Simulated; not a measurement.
## Two runs on Co

System: Co (P6₃/mmc, 4 atoms in the cell).
Method of run A: Kohn-Sham DFT of a periodic cell, PBEsol, built-in PAW, spin-polarised.

The structure derives from a Materials Project entry. Text and figures count atoms from 1; the logs count them from 0 in places.

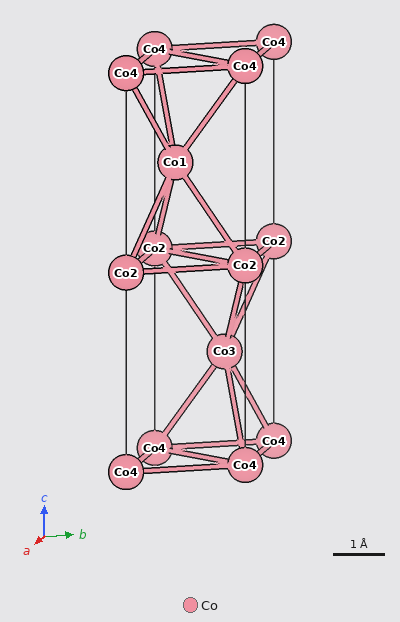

The starting structure (ball-and-stick view of the cell of the calculation, seen slightly off an axis; atoms are numbered from 1 in the order of the input). Near neighbours in the crystal (not all of them lie inside the picture): Co has 12 Co at 2.47 Å.

## Input file, run A
```yaml
crystal:
  lattice:
    - [2.4705617809, 0.0, 0.0]
    - [-1.2352808905, 2.1395692639, 0.0]
    - [0.0, 0.0, 8.0882338]
  atoms:
    - { symbol: Co, position: [0.6666666667, 0.3333333333, 0.75], spin: 2.0 }
    - { symbol: Co, position: [0.0, 0.0, 0.5], spin: 2.0 }
    - { symbol: Co, position: [0.3333333333, 0.6666666667, 0.25], spin: 2.0 }
    - { symbol: Co, position: [0.0, 0.0, 0.0], spin: 2.0 }
hamiltonian:
  xc: pbesol
  pseudopotentials: { kind: paw }
magnetization:
  spin_polarized: true
kpoints:
  mp_grid: { grid: [12, 12, 4] }
scf:
  occupations: { method: fermi_dirac, width: 0.05 }
output:
  forces: true
  stress: true
  eigenvalues: true
relax:
  f_tol: 0.01
  max_steps: 40
  cell: { stress_tol: 0.05 }
```

Launched with:
```bash
dft run input.yaml --threads 2 --pin off --max-ram 5632MiB --backend cpu --events-out ev --progress --plain --runs-dir out
```

Hardware: 2 threads of Intel Xeon @ 2.50GHz (Skylake/Cascade Lake), 189 GiB of memory available, shared host.

## Output, shortened to warnings, some set-up lines, iterations and results (run A)
```
Basis set: ecut = 420 eV, 813 PW (Γ), exchange–correlation on 36×36×120 points (8 copies of the dense FFT grid, shifted against one another)
Symmetry: 24 space group operations
k-points: 57 of 576
Initial density: superposition of atomic densities (chi_scale 0.1, normalization cell)
[...]
SCF iter   1: F=—  HF=-20371.289777 eV  |F-HF|=—  |Δ(HF+E_count)|=         —  Δρ=1.01e-1 (↑5.97e-2 ↓1.01e-1)  dr2=6.19e0  dr2_m=2.11e-1  M=7.209 μB ∫|m|=7.484 μB  β_m=0.30  …
SCF iter   2: F=—  HF=-20369.220372 eV  |F-HF|=—  |Δ(HF+E_count)|=    2.07e0  Δρ=3.72e-2 (↑1.14e-2 ↓3.72e-2)  dr2=4.67e-1  dr2_m=1.53e-1  M=7.151 μB ∫|m|=7.505 μB  β_m=0.35  …
SCF iter   3: F=—  HF=-20370.320717 eV  |F-HF|=—  |Δ(HF+E_count)|=    1.10e0  Δρ=1.63e-2 (↑1.63e-2 ↓9.45e-3)  dr2=2.72e-2  dr2_m=4.62e-2  M=7.029 μB ∫|m|=7.463 μB  β_m=0.55  …
SCF iter   4: F=—  HF=-20371.562996 eV  |F-HF|=—  |Δ(HF+E_count)|=         —  Δρ=1.70e-2 (↑8.67e-3 ↓1.70e-2)  dr2=1.28e-1  dr2_m=1.65e-2  M=6.757 μB ∫|m|=7.243 μB  β_m=0.55  …
SCF iter   5: F=—  HF=-20371.835216 eV  |F-HF|=—  |Δ(HF+E_count)|=   2.72e-1  Δρ=8.42e-3 (↑4.05e-3 ↓8.42e-3)  dr2=1.96e-2  dr2_m=1.17e-2  M=6.682 μB ∫|m|=7.191 μB  β_m=0.72  …
[... 72 lines ...]
SCF iter   6: F=—  HF=-20371.945678 eV  |F-HF|=—  |Δ(HF+E_count)|=  3.64e-10  Δρ=5.90e-7 (↑5.90e-7 ↓4.70e-7)  dr2=2.68e-10  dr2_m=2.99e-12  M=6.476 μB ∫|m|=6.992 μB  β_m=0.59 …
SCF iter   7: F=—  HF=-20371.945678 eV  |F-HF|=—  |Δ(HF+E_count)|=  6.18e-11  Δρ=6.24e-8 (↑6.20e-8 ↓6.24e-8)  dr2=2.40e-12  dr2_m=4.26e-13  M=6.476 μB ∫|m|=6.992 μB  β_m=0.80 …
SCF iter   8: F=-20371.945678 eV  HF=-20371.945678 eV  |F-HF|=1.09e-11  |Δ(HF+E_count)|=  3.64e-12  Δρ=1.30e-7 (↑3.06e-8 ↓1.30e-7)  dr2=9.62e-12  dr2_m=9.99e-13  M=6.476 μB …
SCF 7 converged in 8 iterations: F = -20371.945678 eV  dr2 = 9.62e-12
relax step   7: F+E_penalty+E_count = -20371.94567801 eV  Δ(F+E_penalty+E_count) = +1.352e-5 eV  max|allowed force component| = 9.541e-18 eV/Å  Δτ_max = 0.0000 Å  P = -0.000 …
basis re-selected at this cell: Δ(F+E_penalty+E_count) = +1.352e-5 eV, ΔP = +0.000 GPa vs the last step (what re-selecting the basis moved, of the pressure what is left beyond the Pulay correction that the steps carried, after the strain that the cell walked since its last selection, with what the …
SCF converged after 8 iterations
Magnetization: 6.4755 μB (37.2378 up, 30.7622 down)
Absolute magnetization: 6.9944 μB (∫|ρ↑−ρ↓|, with the PAW one-centre terms)
Spin contamination: 0.0894 ħ² per cell (⟨S²⟩ above its minimum at these occupations)
Per-site moments (μB) at R_I (Å): [(1.6890032066669913, 1.0077795339438853), (1.6687891049176515, 1.007779533943885), (1.6890032066669904, 1.007779533943885), (1.6687891049176506, 1.007779533943885)]
Free energy (F): -20371.945678 eV
Harris-Foulkes:  -20371.945678 eV  (|F-HF|=1.09e-11)
Internal energy: -20371.912519 eV  (E = F + TS)
E sigma→0 (E₀):  -20371.929098 eV
Entropy (-TS):   -0.033159 eV (-8.290 meV/atom)
Fermi energy:    19.502557 eV
--- Per-component energies (eV) ---
  E_band       = -922.274862
  E_kinetic    = 1819.615651
  E_local      = -11092.941521  (includes V_loc(G=0)·N_el)
  E_nonlocal   = 1822.016205
  E_hartree    = 4648.508392
  E_xc         = -632.724237
  E_vxc        = -820.347205  (∫ρ·V_xc dr)
  E_paw        = -5930.125082  (= ΣΔE_a)
  E_vpaw       = -1947.634911  (= ΣTr[D̂ρ^β])
  E_aug_tail   = 0.000266  (compensation charges beyond the density's cutoff)
  E_ewald      = -11007.015869
  E_core_change = 0.753677  (= ΣΔE_core)
  E_smearing   = -0.033159  (= −TS)
  E_closure    = 0.000000  (closes the sum)
  Σ components = -20371.945678   (vs F -20371.945678, Δ=0.00e0)
--- Forces (eV/Å), atoms counted from 1 ---
  atom   1  Co    -0.00000000    -0.00000000     0.00000000
  atom   2  Co     0.00000000     0.00000000     0.00000000
  atom   3  Co     0.00000000     0.00000000     0.00000000
  atom   4  Co     0.00000000     0.00000000    -0.00000000
  max |Σ_I F_I| component: 8.10e-18 eV/Å
--- Stress (GPa, compression-positive) ---
       -0.000543      -0.000000       0.000000
       -0.000000      -0.000543       0.000000
        0.000000       0.000000      -0.000388
  P = ⅓ Tr σ = -0.0005 GPa (-0.005 kbar)
--- Relaxed structure (5 steps of the walk, 5 accepted, 2 SCFs on fresh bases) ---
[...]
```

The input of run B differs as follows (lines with − go, lines with + come):
```diff
+  dispersion: d4
```

Predict how the results change.

The total energies belong to different models, so their difference says nothing on which is more stable or more accurate. The net moment of the cell goes from 6.48 to 6.38 μB. The volume per atom goes from 10.42 to 10.26 Å³. The SCF takes 71 iterations over all geometry steps against 68.

## Output, shortened to warnings, some set-up lines, iterations and results (run B)
```
Basis set: ecut = 420 eV, 813 PW (Γ), exchange–correlation on 36×36×120 points (8 copies of the dense FFT grid, shifted against one another)
Symmetry: 24 space group operations
k-points: 57 of 576
Initial density: superposition of atomic densities (chi_scale 0.1, normalization cell)
[...]
SCF iter   1: F=—  HF=-20372.289233 eV  |F-HF|=—  |Δ(HF+E_count)|=         —  Δρ=1.01e-1 (↑5.97e-2 ↓1.01e-1)  dr2=6.19e0  dr2_m=2.11e-1  M=7.209 μB ∫|m|=7.484 μB  β_m=0.30  …
SCF iter   2: F=—  HF=-20370.219828 eV  |F-HF|=—  |Δ(HF+E_count)|=    2.07e0  Δρ=3.72e-2 (↑1.14e-2 ↓3.72e-2)  dr2=4.67e-1  dr2_m=1.53e-1  M=7.151 μB ∫|m|=7.505 μB  β_m=0.35  …
SCF iter   3: F=—  HF=-20371.320173 eV  |F-HF|=—  |Δ(HF+E_count)|=    1.10e0  Δρ=1.63e-2 (↑1.63e-2 ↓9.45e-3)  dr2=2.72e-2  dr2_m=4.62e-2  M=7.029 μB ∫|m|=7.463 μB  β_m=0.55  …
SCF iter   4: F=—  HF=-20372.562452 eV  |F-HF|=—  |Δ(HF+E_count)|=         —  Δρ=1.70e-2 (↑8.67e-3 ↓1.70e-2)  dr2=1.28e-1  dr2_m=1.65e-2  M=6.757 μB ∫|m|=7.243 μB  β_m=0.55  …
SCF iter   5: F=—  HF=-20372.834671 eV  |F-HF|=—  |Δ(HF+E_count)|=   2.72e-1  Δρ=8.42e-3 (↑4.05e-3 ↓8.42e-3)  dr2=1.96e-2  dr2_m=1.17e-2  M=6.682 μB ∫|m|=7.191 μB  β_m=0.72  …
[... 75 lines ...]
SCF iter   6: F=—  HF=-20372.975938 eV  |F-HF|=—  |Δ(HF+E_count)|=  7.02e-10  Δρ=1.05e-6 (↑1.05e-6 ↓7.68e-7)  dr2=7.33e-10  dr2_m=1.11e-11  M=6.385 μB ∫|m|=6.890 μB  β_m=0.64 …
SCF iter   7: F=—  HF=-20372.975938 eV  |F-HF|=—  |Δ(HF+E_count)|=  1.35e-10  Δρ=1.88e-7 (↑1.88e-7 ↓1.38e-7)  dr2=9.01e-12  dr2_m=6.08e-12  M=6.385 μB ∫|m|=6.890 μB  β_m=0.55 …
SCF iter   8: F=-20372.975938 eV  HF=-20372.975938 eV  |F-HF|=1.46e-11  |Δ(HF+E_count)|=  2.91e-11  Δρ=1.82e-7 (↑4.22e-8 ↓1.82e-7)  dr2=1.74e-11  dr2_m=2.67e-12  M=6.385 μB …
SCF 7 converged in 8 iterations: F = -20372.975938 eV  dr2 = 1.74e-11
relax step   7: F+E_penalty+E_count = -20372.97593791 eV  Δ(F+E_penalty+E_count) = +3.636e-5 eV  max|allowed force component| = 2.082e-17 eV/Å  Δτ_max = 0.0000 Å  P = +0.001 …
basis re-selected at this cell: Δ(F+E_penalty+E_count) = +3.636e-5 eV, ΔP = +0.000 GPa vs the last step (what re-selecting the basis moved, of the pressure what is left beyond the Pulay correction that the steps carried, after the strain that the cell walked since its last selection, with what the …
SCF converged after 8 iterations
Magnetization: 6.3845 μB (37.1923 up, 30.8077 down)
Absolute magnetization: 6.8920 μB (∫|ρ↑−ρ↓|, with the PAW one-centre terms)
Spin contamination: 0.0857 ħ² per cell (⟨S²⟩ above its minimum at these occupations)
Per-site moments (μB) at R_I (Å): [(1.6652908915880762, 1.0028321734627652), (1.6443831147102468, 1.0028321734627652), (1.6652908915880769, 1.0028321734627652), (1.6443831147102461, 1.0028321734627652)]
Free energy (F): -20372.975938 eV
Harris-Foulkes:  -20372.975938 eV  (|F-HF|=1.46e-11)
Internal energy: -20372.942199 eV  (E = F + TS)
E sigma→0 (E₀):  -20372.959069 eV
Entropy (-TS):   -0.033739 eV (-8.435 meV/atom)
Fermi energy:    19.863792 eV
--- Per-component energies (eV) ---
  E_band       = -899.149437
  E_kinetic    = 1821.759778
  E_local      = -11004.756655  (includes V_loc(G=0)·N_el)
  E_nonlocal   = 1822.034134
  E_hartree    = 4615.753735
  E_xc         = -633.490949
  E_vxc        = -821.373498  (∫ρ·V_xc dr)
  E_paw        = -5930.434814  (= ΣΔE_a)
  E_vpaw       = -1948.320794  (= ΣTr[D̂ρ^β])
  E_aug_tail   = 0.000273  (compensation charges beyond the density's cutoff)
  E_ewald      = -11063.523895
  E_disp       = -1.037483  (pairwise vdW)
  E_core_change = 0.753677  (= ΣΔE_core)
  E_smearing   = -0.033739  (= −TS)
  E_closure    = 0.000000  (closes the sum)
  Σ components = -20372.975938   (vs F -20372.975938, Δ=0.00e0)
--- Forces (eV/Å), atoms counted from 1 ---
  atom   1  Co     0.00000000     0.00000000     0.00000000
  atom   2  Co     0.00000000     0.00000000     0.00000000
  atom   3  Co    -0.00000000    -0.00000000     0.00000000
  atom   4  Co     0.00000000     0.00000000     0.00000000
  max |Σ_I F_I| component: 2.10e-30 eV/Å
--- Stress (GPa, compression-positive) ---
        0.001103       0.000000       0.000000
        0.000000       0.001103       0.000000
        0.000000       0.000000       0.000311
  P = ⅓ Tr σ = 0.0008 GPa (0.008 kbar)
--- Relaxed structure (5 steps of the walk, 5 accepted, 2 SCFs on fresh bases) ---
[...]
```

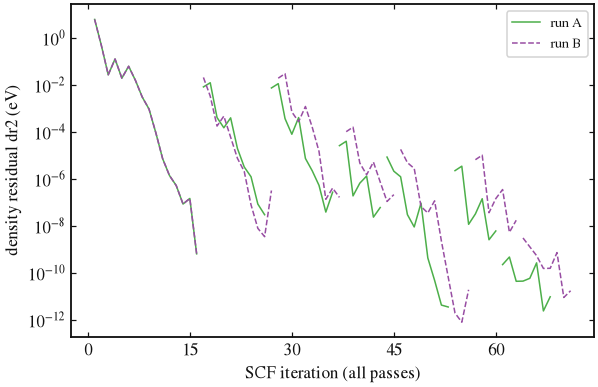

Convergence of the two runs: density residual dr2 against the SCF iteration. A break in a curve parts two SCF passes. Run A takes 68 iterations in all, and run B takes 71.

## The two runs side by side

```tsv
quantity	run A	run B
outcome	converged	converged
free energy per atom (eV)	−5092.9864	−5093.2440
energy per atom, smearing taken to zero (eV)	−5092.9823	−5093.2398
gap on the mesh (eV)	0.00	0.00
net moment of the cell (μB)	6.48	6.38
absolute moment of the cell (μB)	6.99	6.89
pressure (GPa)	0.00	0.00
volume per atom (Å³)	10.42	10.26
largest force (eV/Å)	0.000	0.000
SCF iterations	68	71
irreducible k-points	57	57
wall time (shared host)	2.1 min	2.1 min
```
